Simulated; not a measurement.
GeSe

```
Ge Se
1.0
     5.44292    0.00000    0.00000
     0.00000    0.00000   -5.44292
    -2.72146    2.72146    0.00000
Ge Se
2 2
Direct
  0.48501 0.50000 0.99001
  0.98501 0.00000 0.99001
  0.01379 0.50000 0.00919
  0.51379 0.00000 0.00919
```

Space group Cm; a cell that goes back to a database of computed crystals (as listed there, or changed since), not necessarily the ambient phase; PAW files of the earlier set (soft_1).

Method: DFT LDA+D3(BJ), scalar-relativistic, plane waves, PAW.

In a PAW calculation such maps are meaningful between the atoms, not at the nuclei.

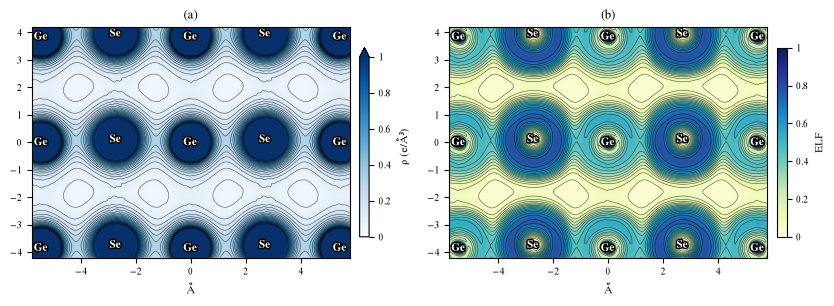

Figure 1. (a) valence charge density (pseudo); (b) electron localisation function on the (101̄) plane of the conventional cell.

What do the fields say about this system?

The plane passes through Ge and Se nuclei.
Ge–Se (2.72 Å): ρ at the midpoint is about 0.32 e/Å³; the ELF is about 0.50 at the midpoint.
Between the atoms the lowest density in this plane is 0.03 e/Å³.
The features right at Ge lie inside the PAW spheres, where the map follows smoothed inner orbitals and isn't to be read closely.

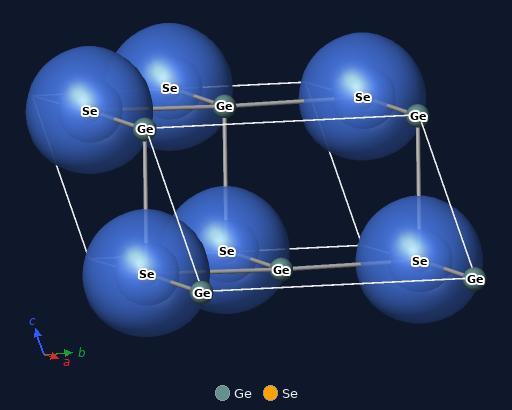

Figure 2. Isosurface of the electron localisation function at 0.65 (blue), seen slightly off an axis. Only the valence region is drawn (cores and ρ < 0.01 e/Å³ removed). Sticks mark near contacts.

What do the ELF domains correspond to?

At this value the surface marks out two regions wrapped around Se (the valence shell of each), counted in one cell of 4 atoms. Regions shared between cells count once. Profiles from the grid: Ge–Se (2.62 Å): the ELF is about 0.60 at the midpoint. Ge–Se (2.67 Å): the ELF is about 0.55 at the midpoint.

Metal or insulator at this level of theory?

It is gapped, with a Kohn–Sham gap of 0.46 eV at the computed k-points (the band edges may lie off the mesh, which would make the gap smaller).

Run time: the LDA+D3(BJ) single point behind this (2 atoms in its input) needed 54 s of wall time on one thread of Arm Neoverse N1, with a peak memory of 0.47 GiB. Launch command: `dft run input.yaml --threads 1 --pin off --max-ram 2048MiB --backend cpu --events-out ev --progress --plain --runs-dir out`. The host was shared, so the time is rough. The program was a development build.
